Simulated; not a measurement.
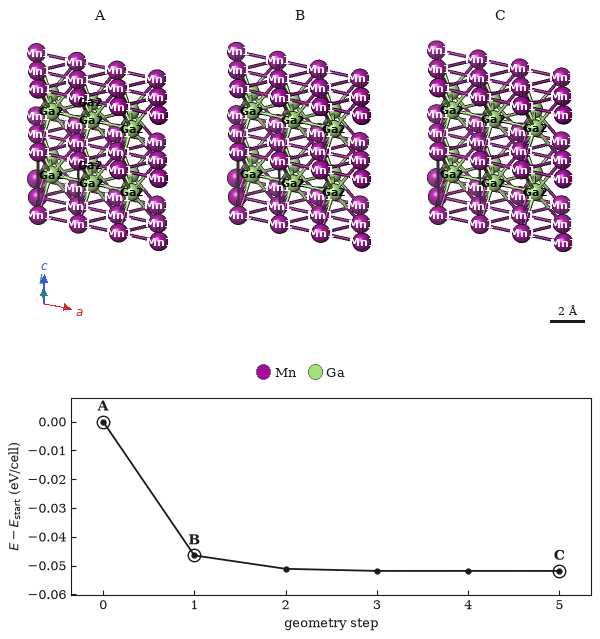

Frames of a relaxation of solid MnGa (set up in P-6m2), marked on the history of the run. The picture is a ball-and-stick view of the cell of the calculation, repeated 3 × 2 × 2 with one cell outlined, seen from a free direction.

Level of theory: DFT r2SCAN, scalar-relativistic, plane waves, PAW.

The input:
```yaml
crystal:
  lattice:
    - [2.7474042958, 0.0, 0.0]
    - [-1.3737021479, 2.3793219146, 0.0]
    - [0.0, 0.0, 4.118838]
  atoms:
    - { symbol: Mn, position: [0.0, 0.0, 0.0], spin: 3.46 }
    - { symbol: Ga, position: [0.33333333, 0.66666667, 0.5], spin: -0.15 }
basis:
  ecutwfc: 500
kpoints:
  mp_grid: { grid: [18, 18, 10] }
hamiltonian:
  xc: r2scan
scf:
  occupations: { method: gaussian, width: 0.1 }
output:
  forces: true
  stress: true
  eigenvalues: true
  populations: true
  write_density: true
  write_potential: true
  elf: true
  volumetric_format: npy
magnetization:
  spin_polarized: true
relax:
  adjacent_minimum: "off"
  f_tol: 0.005
  max_steps: 80
  cell: { stress_tol: 0.05 }
```

Launched with:
```bash
dft run input.yaml --threads 1 --pin off --max-ram 2560MiB --backend cpu --events-out ev --progress --plain --runs-dir out
```

What happens along the run?

Answer. The run was cut off at its time limit before it had confirmed the relaxation, so the last structure need not be the relaxed one. After 5 geometry steps the energy has fallen by 51.9 meV per cell of the calculation. All forces vanish by symmetry, so only the cell relaxes. Pressure: 7.99 GPa at the start and 0.00 GPa at the end. The atoms keep their places relative to the cell (all moves are under 0.005 Å). The volume changes by +8.9 %, with a = b 2.747 → 2.851 Å (+3.8 %), c 4.119 → 4.164 Å (+1.1 %). Near-neighbour distances that change, for instance: Ga2–Ga2 2.747 → 2.851 Å, Mn1–Mn1 2.747 → 2.851 Å, Mn1–Ga2 2.599 → 2.654 Å. The space group stays P-6m2 (No. 187). Cost: 15 min on 1 thread of Intel(R) Xeon(R) Processor @ 2.50GHz (Skylake/Cascade Lake), with other jobs on the host, peak memory 0.7 GiB. From step 0 to 1: volume +5.3 %, energy −46.5 meV per cell of the calculation. From step 1 to 5: volume +3.4 %, energy −5.4 meV per cell of the calculation.
